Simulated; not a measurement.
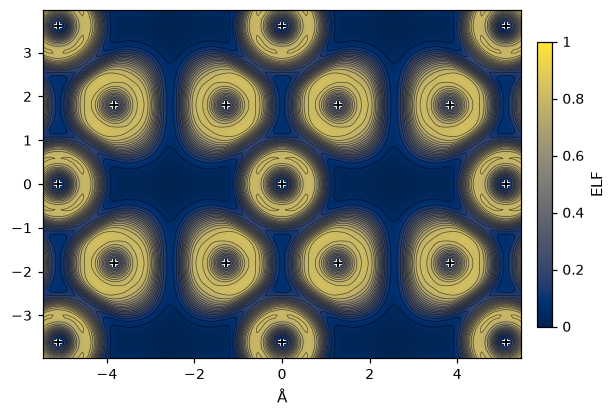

The electron localisation function on a plane through atoms (crosses mark nuclei in the plane).

Method: DFT PBE, scalar-relativistic, plane waves, PAW.

Candidates:
A. ZrO2, a = 5.12 Å, b = 5.12 Å, c = 5.12 Å, α = 90.00°, β = 90.00°, γ = 90.00°. Space group Fm-3m; PAW files of the earlier set (soft_1).
B. InSb, a = 6.15 Å, b = 6.15 Å, c = 6.15 Å, α = 90.00°, β = 90.00°, γ = 90.00°. Space group Fm-3m; a cell that goes back to a database of computed crystals (as listed there, or changed since), not necessarily the ambient phase; PAW files of the earlier set (soft_1).

Q: Which system is this?

A: Candidate A: ZrO2 on the (110) plane of the conventional cell, which holds Zr and O. Zr–O (2.22 Å): the ELF peaks at about 0.85 in the valence shell of O, 0.6 Å from its nucleus, and drops to about 0.20 between the two atoms (no shared electron pair shows on this line).

Run times: of two timed runs behind this (PBE cell relaxation; inputs of 2 to 3 atoms), the shorter took 11 s of wall time and the longer 23 s, on one thread of Arm Neoverse N1. The hosts were shared, so the times are rough. The program was a development build.
